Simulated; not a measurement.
## Electronic structure of Mn₃SnN in real space

The calculation's input:

```
crystal:
  lattice:
    - [3.8166717982, 0.0, 0.0]
    - [0.0, 3.8166717982, 0.0]
    - [0.0, 0.0, 3.8166717982]
  atoms:
    - { symbol: Mn, position: [0.0, 0.5, 0.5], spin: 0.83 }
    - { symbol: Mn, position: [0.5, 0.0, 0.5], spin: 0.83 }
    - { symbol: Mn, position: [0.5, 0.5, 0.0], spin: 0.83 }
    - { symbol: Sn, position: [0.0, 0.0, 0.0] }
    - { symbol: "N", position: [0.5, 0.5, 0.5] }
basis:
  ecutwfc: 420
kpoints:
  mp_grid: { grid: [10, 10, 10] }
  band_path:
    path:
      - [[0.0, 0.0, 0.0], [0.0, 0.5, 0.0], [0.5, 0.5, 0.0], [0.0, 0.0, 0.0], [0.5, 0.5, 0.5], [0.0, 0.5, 0.0]]
      - [[0.5, 0.5, 0.5], [0.5, 0.5, 0.0]]
    npoints: 14
hamiltonian:
  xc: pbesol
scf:
  occupations: { method: gaussian, width: 0.1 }
  n_extra_bands: 12
output:
  forces: true
  stress: true
  eigenvalues: true
  populations: true
  dos: { projected: true, de: 0.02, nscf_kmesh: { grid: [15, 15, 15] } }
  bader: true
  write_density: true
  write_potential: true
  elf: true
  volumetric_format: npy
magnetization:
  spin_polarized: true
checkpoint:
  read: start.run
  write: ck
  compress: false
  write_wavefunctions: false
  write_every: 100000
```

Run with:

```sh
dft run input.yaml --threads 1 --pin off --max-ram 2560MiB --backend cpu --events-out ev --progress --plain --runs-dir out
```

Below, planes, directions and counts refer to the conventional cell (a = 3.82 Å, b = 3.82 Å, c = 3.82 Å, α = 90.00°, β = 90.00°, γ = 90.00°).

Space group Pm-3m; spin-polarised.

Level of theory: DFT PBEsol, scalar-relativistic, plane waves, PAW.

In a PAW calculation such maps are meaningful between the atoms, not at the nuclei.

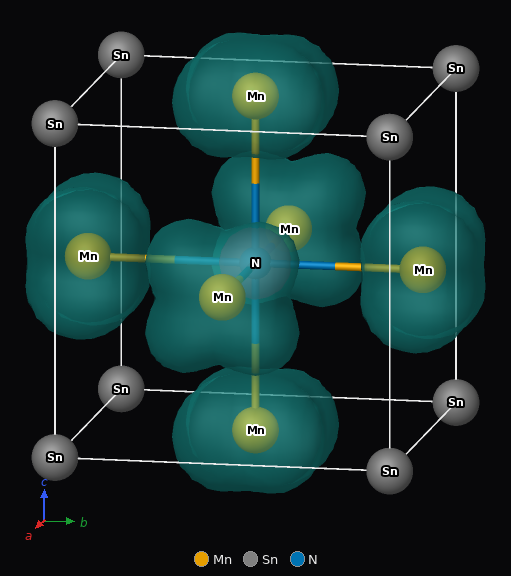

Figure 1. Isosurfaces of the spin density (up minus down) at +0.06 (teal) and −0.06 e/Å³ (pink), seen slightly off an axis. Sticks mark near contacts.

Where is the spin, and how is it ordered?

The largest spin moments sit on Mn: +0.8 μB (×3) in one cell of 5 atoms, with smaller moments on other sites: Sn (up to −0.06 μB) and N (up to −0.07 μB): parallel moments (a ferromagnetic arrangement) in this solution. The cell of the calculation (5 atoms) carries 2.4 μB of net spin moment.

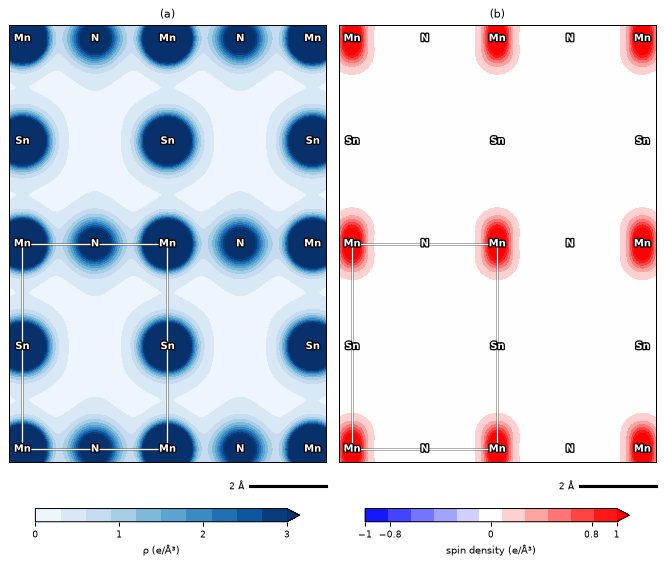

Figure 2. (a) valence pseudo-density; (b) magnetisation density (up minus down) on the (101̄) plane of the conventional cell.

What does the map show?

The plane passes through Mn, Sn and N nuclei.
Mn–N (1.91 Å): ρ is about 0.82 e/Å³ halfway.
Mn–Sn (2.70 Å): the density is about 0.31 e/Å³ at the midpoint.
Between the atoms the lowest density in this plane is 0.17 e/Å³.

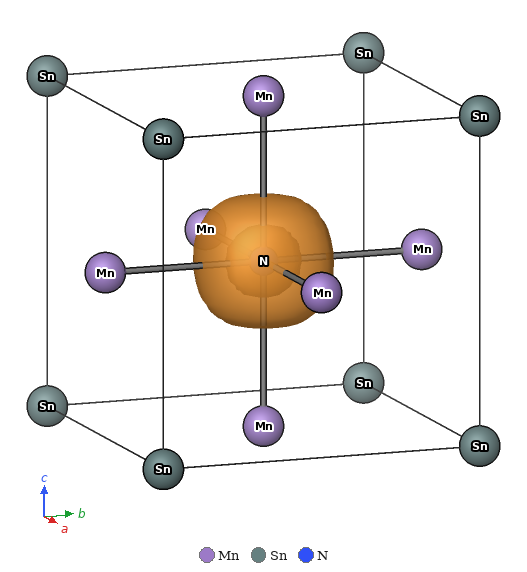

Figure 3. Isosurface of the electron localisation function at 0.65 (orange), seen slightly off an axis. Only the valence region is drawn (cores and ρ < 0.01 e/Å³ removed). Sticks mark near contacts.

Identify the bonds, lone pairs and shells in this picture.

At this value the surface marks out one region wrapped around N (its valence shell), counted in one cell of 5 atoms. Regions shared between cells count once.


Mn–N (1.91 Å): the ELF peaks at about 0.80 in the valence shell of N, 0.6 Å from its nucleus, and is about 0.25 at the midpoint: no localised pair shows between them. Mn–Sn (2.70 Å): the ELF is about 0.35 at the midpoint.

Does the calculation make it a metal, or give it a gap?

It has no gap at the Fermi level in this calculation; for some compounds with open d or f shells that is a failure of the functional, or of the magnetic order tried, and not a property.

What Bader charges does the calculation give?

Electrons move from Mn towards N. Bader charges: Mn +0.45, Sn +0.10 and N −1.44 e.

Run time: a run of the calculation behind this (5 atoms in its input, 2 SCF iterations) took 1.7 min of wall time on one thread of Arm Neoverse V1, with a peak memory of 0.5 GiB. The host was shared with other jobs. The program was a development build.
